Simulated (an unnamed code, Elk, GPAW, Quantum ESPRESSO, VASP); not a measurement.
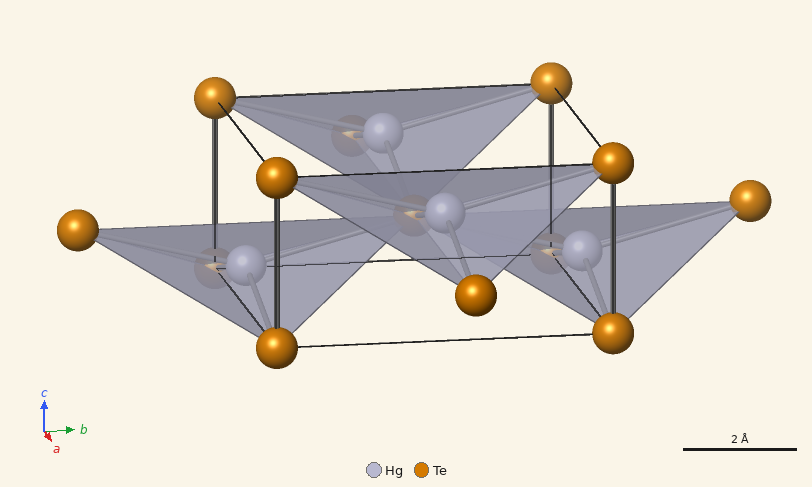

HgTe, space group I-4m2 (No. 119), a = 6.091 Å, b = 6.091 Å, c = 3.119 Å, α = 90.00°, β = 90.00°, γ = 90.00° (28.93 Å³/atom). Crystal structure, polyhedral style, seen slightly off an axis. The box is the conventional unit cell; atoms on or close to its faces, edges and corners are drawn wherever they repeat. Some atoms of the next cells are drawn as well. The cell is a structure listed in the Materials Project. Other forms of this composition are known.

The cell was scaled uniformly, at fixed shape and fractional positions, in six programs or potential sets. Alike in all runs: functional PBE; k mesh 10 × 10 × 10 on the run's cell of 2 atoms; occupations fermi-dirac, width 0.05 eV; no spin polarisation; no spin-orbit coupling.

Energies from VASP (PBE potentials, release 64 Hg, Te):

```tsv
volume (Å³/atom)	E − E(lowest point) (meV/atom)
27.193	16.37
27.772	7.17
28.351	1.86
28.929	0.00
29.508	1.17
30.086	5.00
30.665	11.17
```

### Fit a third-order Birch-Murnaghan equation of state to these points.

V0 = 28.98 Å³/atom, B0 = 41.5 GPa and B0′ = 5.4. V0 lies 0.2 % above the volume of the cell as given.

The same fit in all programs:

```tsv
program	V0 (Å³/atom)	B0 (GPa)	B0′
VASP (PBE potentials, release 64 Hg, Te)	28.98	41.5	5.4
unnamed-code LAPW (all-electron)	28.91	41.5	5.4
Quantum ESPRESSO (SSSP 1.3 efficiency)	28.82	42.1	5.4
unnamed code (unnamed-code PAW soft_1)	?	?	?
GPAW (PAW data 1.2.1)	28.85	42.0	5.4
Elk (all-electron)	28.92	41.5	5.3
```

### Estimate the row of the unnamed code (unnamed-code PAW soft_1).

V0 = 28.91 Å³/atom, B0 = 41.4 GPa and B0′ = 5.4. The other rows span 28.82 to 28.98 Å³/atom and 41.5 to 42.1 GPa.

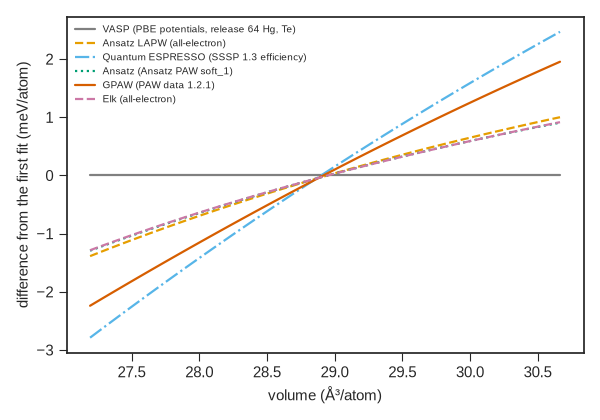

Each fitted curve, counted from its own minimum, less that of VASP (PBE potentials, release 64 Hg, Te). With one functional throughout, the spread comes from potentials, basis sets and numerical settings; B0′ is uncertain by a few tenths over so narrow a range.

Caveat: the cell was scaled at fixed shape and fractional positions, which overstates the stiffness of a crystal with free parameters, most of all of layers and chains.

Wall time of the runs with 2 atoms in the input: PBE equation of state in the unnamed code (2 runs), 53 s to 6.6 min each on one thread. The times give a sense of scale. The hosts were shared, and the unnamed code was a development build. The version of Quantum ESPRESSO was 7.5.
